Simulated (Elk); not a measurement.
# Optical-spectrum calculation, with input and output: FeCo (part 2 of 2)

The same run, continued: FeCo (Pm-3m, 2 atoms in the cell); DFT, PBE, all-electron APW+lo, Dirac cores, scalar-relativistic bands with second-variational spin-orbit coupling (Elk 11.2.3 (patched build)); R·Gmax 8, 10×10×10 k-mesh. The structure derives from an entry of the Crystallography Open Database. It belongs to a series of runs on one base structure; here: absorption at the Co L2,3 edge.

Geometry of the input (Å; fractional positions):
```
2.8570  0.0000  0.0000
0.0000  2.8570  0.0000
0.0000  0.0000  2.8570
Fe 0.5000  0.5000  0.5000
Co 0.0000  0.0000  0.0000
```

INFO.OUT, continued:
```
Energies :
 Fermi                       :     0.24521262837397
 sum of occupied eigenvalues :     -1543.5659407137
 electron kinetic            :      2699.4395566263
 core electron kinetic       :      2037.7015878954
 Coulomb                     :     -5250.7476251076
 Coulomb potential           :     -4093.6276769138
 nuclear-nuclear             :     -473.45533776070
 electron-nuclear            :     -5478.0444917163
 Hartree                     :      700.75220436937
 Madelung                    :     -3203.9337866507
 xc potential                :     -149.11537725854
 xc effective B-field        :    -0.23625244869316
 external B-field            :      0.0000000000000
 exchange                    :     -112.85588691474
 correlation                 :     -2.4783162934980
 electron entropic           :    -0.15198120068499E-01
 total energy                :     -2666.6574698096
 (external B-field energy excluded from total)

Charges :
 core                        :    16.00000000
 valence                     :    37.00000000
 interstitial                :    3.144741176
 muffin-tins (core leakage)
  species : 1 (Fe)
   atom 1                    :    24.34985592     ( -0.2572569464E-06)
  species : 2 (Co)
   atom 1                    :    25.50540290     (  0.1724815070E-02)
 total in muffin-tins        :    49.85525882
 total calculated charge     :    52.99811792
 total charge                :    53.00000000
 error                       :   0.1882084353E-02

Moments :
 interstitial                :  -0.7281804723E-01
 muffin-tins
  species : 1 (Fe)
   atom 1                    :    2.581382583
  species : 2 (Co)
   atom 1                    :    2.087305384
 total in muffin-tins        :    4.668687967
 total moment                :    4.595869920

┌─────────────────┐
│ Loop number : 2 │
└─────────────────┘

Energies :
 Fermi                       :     0.24560338060446
 sum of occupied eigenvalues :     -1543.5655566673
 electron kinetic            :      2696.1965645470
 core electron kinetic       :      2036.6203539742
 Coulomb                     :     -5250.8699994602
 Coulomb potential           :     -4093.5646118486
 nuclear-nuclear             :     -473.45533776070
 electron-nuclear            :     -5478.3532272163
 Hartree                     :      700.93856551679
 Madelung                    :     -3204.0876935359
 xc potential                :     -146.02380226290
 xc effective B-field        :    -0.23620590490676
 external B-field            :      0.0000000000000
 exchange                    :     -112.86753811757
 correlation                 :     -2.4783016651945
 electron entropic           :    -0.15210566988850E-01
 total energy                :     -2670.0344852629
 (external B-field energy excluded from total)

Charges :
 core                        :    16.00000000
 valence                     :    37.00000000
 interstitial                :    3.138758664
 muffin-tins (core leakage)
  species : 1 (Fe)
   atom 1                    :    24.35177964     ( -0.2572566977E-06)
  species : 2 (Co)
   atom 1                    :    25.50946169     (  0.1722953958E-02)
 total in muffin-tins        :    49.86124134
 total calculated charge     :    52.99811982
 total charge                :    53.00000000
 error                       :   0.1880181364E-02

Moments :
 interstitial                :  -0.7327494746E-01
 muffin-tins
  species : 1 (Fe)
   atom 1                    :    2.583648399
  species : 2 (Co)
   atom 1                    :    2.083651016
 total in muffin-tins        :    4.667299415
 total moment                :    4.594024467

RMS change in Kohn-Sham potential (target) :    3.814148164     (  0.1000000000E-05)
Absolute change in total energy (target)   :    3.377015453     (  0.1000000000E-04)

[... loops left out ...]

┌──────────────────┐
│ Loop number : 27 │
└──────────────────┘

Energies :
 Fermi                       :     0.34262860190564
 sum of occupied eigenvalues :     -1538.6295075602
 electron kinetic            :      2703.1294597224
 core electron kinetic       :      2037.7560042040
 Coulomb                     :     -5253.7385613453
 Coulomb potential           :     -4091.6197197797
 nuclear-nuclear             :     -473.45533776070
 electron-nuclear            :     -5486.0717710520
 Hartree                     :      705.78854746738
 Madelung                    :     -3207.9287014555
 xc potential                :     -149.92104009414
 xc effective B-field        :    -0.21820952867863
 external B-field            :      0.0000000000000
 exchange                    :     -113.16134149867
 correlation                 :     -2.4778971339989
 electron entropic           :    -0.17260744763238E-01
 total energy                :     -2666.2656010004
 (external B-field energy excluded from total)

Charges :
 core                        :    16.00000000
 valence                     :    37.00000000
 interstitial                :    2.953766524
 muffin-tins (core leakage)
  species : 1 (Fe)
   atom 1                    :    24.43056754     ( -0.2572573923E-06)
  species : 2 (Co)
   atom 1                    :    25.61566594     (  0.1677321146E-02)
 total in muffin-tins        :    50.04623348
 total calculated charge     :    52.99816885
 total charge                :    53.00000000
 error                       :   0.1831146872E-02

Moments :
 interstitial                :  -0.9642216112E-01
 muffin-tins
  species : 1 (Fe)
   atom 1                    :    2.677306575
  species : 2 (Co)
   atom 1                    :    1.700481938
 total in muffin-tins        :    4.377788513
 total moment                :    4.281366352

RMS change in Kohn-Sham potential (target) :   0.6460580353E-06 (  0.1000000000E-05)
Absolute change in total energy (target)   :   0.2151345143E-05 (  0.1000000000E-04)

Convergence targets achieved

┌──────────────────┐
│ Loop number : 28 │
└──────────────────┘

Energies :
 Fermi                       :     0.34262856583709
 sum of occupied eigenvalues :     -1538.6295097231
 electron kinetic            :      2703.1294631075
 core electron kinetic       :      2037.7560043081
 Coulomb                     :     -5253.7385651416
 Coulomb potential           :     -4091.6197175233
 nuclear-nuclear             :     -473.45533776070
 electron-nuclear            :     -5486.0717808317
 Hartree                     :      705.78855345079
 Madelung                    :     -3207.9287063799
 xc potential                :     -149.92104714933
 xc effective B-field        :    -0.21820934856165
 external B-field            :      0.0000000000000
 exchange                    :     -113.16134173314
 correlation                 :     -2.4778971448122
 electron entropic           :    -0.17260749547551E-01
 total energy                :     -2666.2656016615
 (external B-field energy excluded from total)

Charges :
 core                        :    16.00000000
 valence                     :    37.00000000
 interstitial                :    2.953766394
 muffin-tins (core leakage)
  species : 1 (Fe)
   atom 1                    :    24.43056671     ( -0.2572572892E-06)
  species : 2 (Co)
   atom 1                    :    25.61566690     (  0.1677320939E-02)
 total in muffin-tins        :    50.04623361
 total calculated charge     :    52.99816885
 total charge                :    53.00000000
 error                       :   0.1831146670E-02

Moments :
 interstitial                :  -0.9642264963E-01
 muffin-tins
  species : 1 (Fe)
   atom 1                    :    2.677301811
  species : 2 (Co)
   atom 1                    :    1.700486388
 total in muffin-tins        :    4.377788199
 total moment                :    4.281365550

┌──────────────────────────────┐
│ Self-consistent loop stopped │
└──────────────────────────────┘

Warning : the lowest level lies among the core levels :   -28.04221246      -3.153621834

Warning : core states of species 2 leak from the muffin-tin :   0.1677320939E-02

Warning : degenerate sets left as the solver has them : 162

Wrote STATE.OUT
```

File LINENGY.OUT:
```
Species : 1 (Fe), atom : 1
 APW functions :
  l = 0, energy derivative = 0 :   0.1500000000
  l = 1, energy derivative = 0 :   0.1500000000
  l = 2, energy derivative = 0 :   0.1500000000
  l = 3, energy derivative = 0 :   0.1500000000
  l = 4, energy derivative = 0 :   0.1500000000
  l = 5, energy derivative = 0 :   0.1500000000
  l = 6, energy derivative = 0 :   0.1500000000
  l = 7, energy derivative = 0 :   0.1500000000
  l = 8, energy derivative = 0 :   0.1500000000
  l = 9, energy derivative = 0 :   0.1500000000
  l = 10, energy derivative = 0 :   0.1500000000
 local-orbital functions :
  l.o. = 1, l = 0, energy derivative = 0 :   0.1500000000
  l.o. = 1, l = 0, energy derivative = 1 :   0.1500000000
  l.o. = 2, l = 1, energy derivative = 0 :   0.1500000000
  l.o. = 2, l = 1, energy derivative = 1 :   0.1500000000
  l.o. = 3, l = 2, energy derivative = 0 :   0.1500000000
  l.o. = 3, l = 2, energy derivative = 1 :   0.1500000000
  l.o. = 4, l = 0, energy derivative = 0 :   0.1500000000
  l.o. = 4, l = 0, energy derivative = 0 :   -2.858710336
  l.o. = 5, l = 1, energy derivative = 0 :   0.1500000000
  l.o. = 5, l = 1, energy derivative = 0 :   -1.611072580
  l.o. = 6, l = 2, energy derivative = 0 :   0.1500000000
  l.o. = 6, l = 2, energy derivative = 0 :   0.3457997697
  l.o. = 7, l = 2, energy derivative = 0 :   0.1500000000
  l.o. = 7, l = 2, energy derivative = 1 :   0.1500000000
  l.o. = 7, l = 2, energy derivative = 2 :   0.1500000000

Species : 2 (Co), atom : 1
 APW functions :
  l = 0, energy derivative = 0 :   0.1500000000
  l = 1, energy derivative = 0 :   0.1500000000
  l = 2, energy derivative = 0 :   0.1500000000
  l = 3, energy derivative = 0 :   0.1500000000
  l = 4, energy derivative = 0 :   0.1500000000
  l = 5, energy derivative = 0 :   0.1500000000
  l = 6, energy derivative = 0 :   0.1500000000
  l = 7, energy derivative = 0 :   0.1500000000
  l = 8, energy derivative = 0 :   0.1500000000
  l = 9, energy derivative = 0 :   0.1500000000
  l = 10, energy derivative = 0 :   0.1500000000
 local-orbital functions :
  l.o. = 1, l = 0, energy derivative = 0 :   0.1500000000
  l.o. = 1, l = 0, energy derivative = 1 :   0.1500000000
  l.o. = 2, l = 1, energy derivative = 0 :   0.1500000000
  l.o. = 2, l = 1, energy derivative = 1 :   0.1500000000
  l.o. = 3, l = 2, energy derivative = 0 :   0.1500000000
  l.o. = 3, l = 2, energy derivative = 1 :   0.1500000000
  l.o. = 4, l = 1, energy derivative = 0 :   0.1500000000
  l.o. = 4, l = 1, energy derivative = 0 :   -1.804025260
  l.o. = 5, l = 2, energy derivative = 0 :   0.1500000000
  l.o. = 5, l = 2, energy derivative = 0 :   0.3241017946
  l.o. = 6, l = 1, energy derivative = 0 :   0.1500000000
  l.o. = 6, l = 1, energy derivative = 0 :   -27.67821599
  l.o. = 7, l = 1, energy derivative = 0 :   0.1500000000
  l.o. = 7, l = 1, energy derivative = 1 :   0.1500000000
  l.o. = 7, l = 1, energy derivative = 2 :   0.1500000000
  l.o. = 8, l = 2, energy derivative = 0 :   0.1500000000
  l.o. = 8, l = 2, energy derivative = 1 :   0.1500000000
  l.o. = 8, l = 2, energy derivative = 2 :   0.1500000000
```

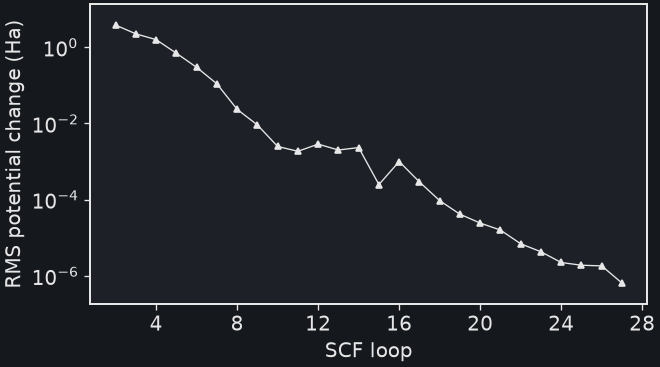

**Figure 1.** Convergence of the self-consistent field: RMS potential change against the SCF loop. The residual comes down, with one marked jump up, by a factor of about 4, at step 16.

Run time: the Elk run behind this (2 atoms in its input) took 11 min of wall time on one thread of Arm Neoverse V2. Command: `OMP_NUM_THREADS=1 elk`. The host was shared with other jobs.
